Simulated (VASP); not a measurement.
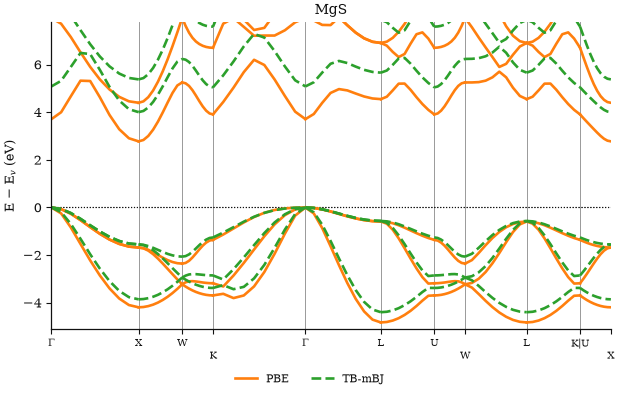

Band structures of rocksalt MgS, space group Fm-3m (No. 225), 2 atoms in the primitive cell (cubic a = 5.203 Å), by two methods on the same cell. Each is counted from its own valence-band top.

Question: How do the methods compare?

Answer: PBE gives a gap of 2.78 eV along the path and TB-mBJ gives a gap of 4.00 eV along the path. Over the top 3 filled bands the two differ by 0.20 eV on average.

Settings. PBE: VASP PAW PBE potentials, release 64 (S, Mg), no spin polarisation, no spin-orbit coupling, 8×8×8 k mesh, 520 eV cutoff, Gaussian smearing of 0.02 eV (VASP 6.6.1). TB-mBJ: VASP PAW PBE potentials, release 64 (S, Mg), no spin polarisation, no spin-orbit coupling, 8×8×8 k mesh, 520 eV cutoff, Gaussian smearing of 0.02 eV (VASP 6.6.1).

The cell was derived from a database entry in an earlier step, so it needn't be the measured one. TB-mBJ: the PAW data sets were made with another functional. TB-mBJ: this is a model potential built to give gaps, with no total energy. LDA, GGA and most meta-GGA functionals understate gaps.

Wall times with 2 atoms in the input: PBE band structure, 17 s; TB-mBJ band structure, 38 s. They ran on one MPI rank of Intel Xeon Platinum 8559C (Emerald Rapids). Launch command: `mpirun -np 1 vasp_std > vasp.out`. The times give a sense of scale, and aren't a controlled comparison. The hosts were shared with other jobs, which can slow a run.
